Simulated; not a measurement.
System: Ni₃Pt (space group Pm-3m).

Calculation: all-electron LAPW DFT, collinear spins; energies at scaled volumes of the given cell, shape and fractions fixed, counted from the fit's minimum, third-order Birch-Murnaghan fit. All runs: collinear spin.

| setting | value |
| --- | --- |
| k mesh | 7×7×7 |
| occupations | Fermi–Dirac |
| smearing width | 0.05 eV |
| potentials | all electron LAPW, scalar relativistic |

Predict the energy against volume, with one curve for each functional. The cases: r2SCAN; LDA.

The fitted equilibrium volumes, smallest first, are LDA 11.301, r2SCAN 11.931 Å³/atom. The fitted bulk moduli, smallest first, are r2SCAN 212.7, LDA 264.4 GPa.

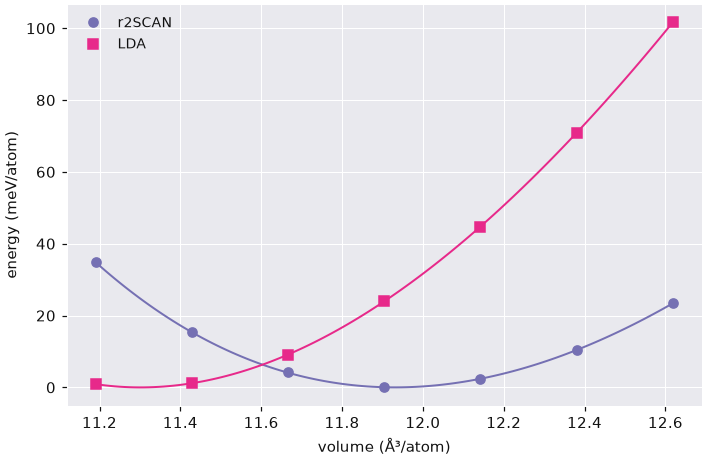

Limits of the calculation: spin-orbit coupling left out, heavy elements.

Timing: of two timed runs behind this (inputs of 4 atoms), the shorter needed 2 min of wall time and the longer 43 min, on 4 threads of Arm Neoverse V1. The hosts were shared, so the times are rough. The program was a development build.
